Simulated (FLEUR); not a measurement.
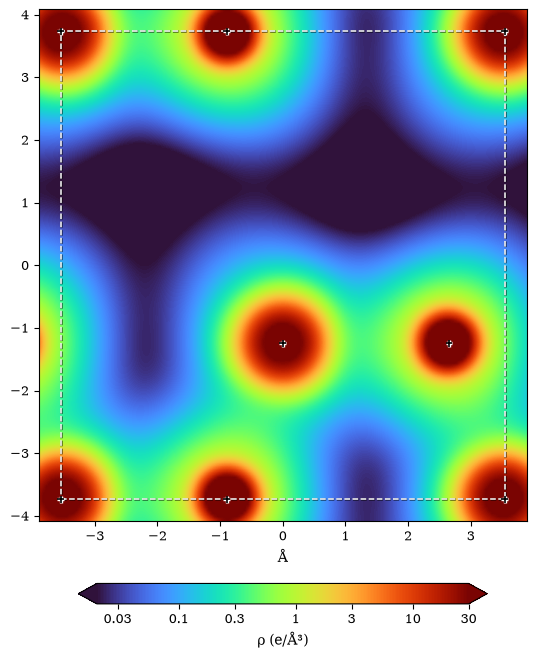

The total electron density on a plane through atoms (crosses mark nuclei in the plane).

Method: Kohn-Sham DFT of a periodic cell, PBEsol, all-electron (FLEUR MaX-R8.1 (later development tree)).

Candidates:
A. MgS, a = 5.20 Å, b = 5.20 Å, c = 5.20 Å, α = 90.00°, β = 90.00°, γ = 90.00°. Space group Fm-3m.
B. InAs, a = 4.31 Å, b = 4.31 Å, c = 7.09 Å, α = 90.00°, β = 90.00°, γ = 120.00°. Space group P6₃mc; a cell that goes back to a database of computed crystals (as listed there, or changed since), not necessarily the ambient phase.
C. TiPt3, a = 3.90 Å, b = 3.90 Å, c = 3.90 Å, α = 90.00°, β = 90.00°, γ = 90.00°. Space group Pm-3m.

Q: Which system is this?

A: Candidate B: InAs on the (110) plane of the conventional cell, which holds In and As. In–As (2.64 Å): ρ at the midpoint is about 0.4 e/Å³.

Timing: 3 timed runs behind this (PBEsol single point; inputs of 2 to 4 atoms) took 45 s to 7.5 min of wall time each, on 1 to 4 threads or MPI ranks of various Arm Neoverse and Intel Xeon processors. The hosts were shared, so the times are rough.
